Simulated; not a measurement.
```xyz
6
Lattice="3.6449 0.0000 0.0000 0.0000 3.6449 0.0000 0.0000 0.0000 8.8974" Properties=species:S:1:pos:R:3 pbc="T T T"
Lu    0.0000    0.0000    0.0000
Lu    1.8225    1.8225    4.4487
Au    1.8225    1.8225    1.4586
Au    0.0000    0.0000    5.9073
Au    0.0000    0.0000    2.9901
Au    1.8225    1.8225    7.4388
```

Space group I4/mmm; the calculation finds a residual pressure of about 4 GPa at this fixed cell. Spin-orbit coupling, left out here, splits and shifts the levels of such heavy elements, by tenths of an eV up to several eV. The cell comes from a database of computed structures, not from a measurement.

The calculation used DFT PBE, scalar-relativistic, plane waves, PAW.

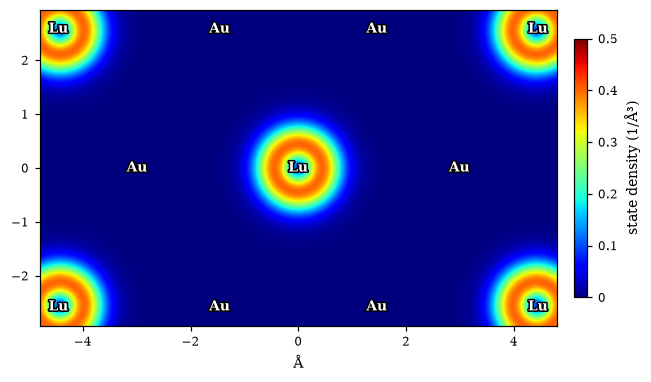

LuAu$_{2}$. Density of the Kohn–Sham states from −27.01 to −26.76 eV about the Fermi level (a separate group of bands (semicore or deep states)), scaled to one electron a cell: a map on the (11̄0) plane of the conventional cell.

The plotted fields are those of the smooth pseudo-waves, so they aren't physical inside the PAW spheres.

Question: Describe these states.

Answer: Projected on a minimal set of atomic orbitals (Löwdin), they are Lu 5p (over 95 %).
In space (atomic cells sized by Bader volumes) the density divides as Lu over 95 % and Au little.
It nearly vanishes midway along the shortest Au–Au contact.
It nearly vanishes midway along the shortest Au–Lu contact.
The group holds 6 electrons when full, in the cell of the calculation (3 atoms).
Little of the density lies between the atoms' surroundings.

Run time: 29 s on 1 thread of Arm Neoverse N1, with other jobs on the host, peak memory 0.47 GiB.
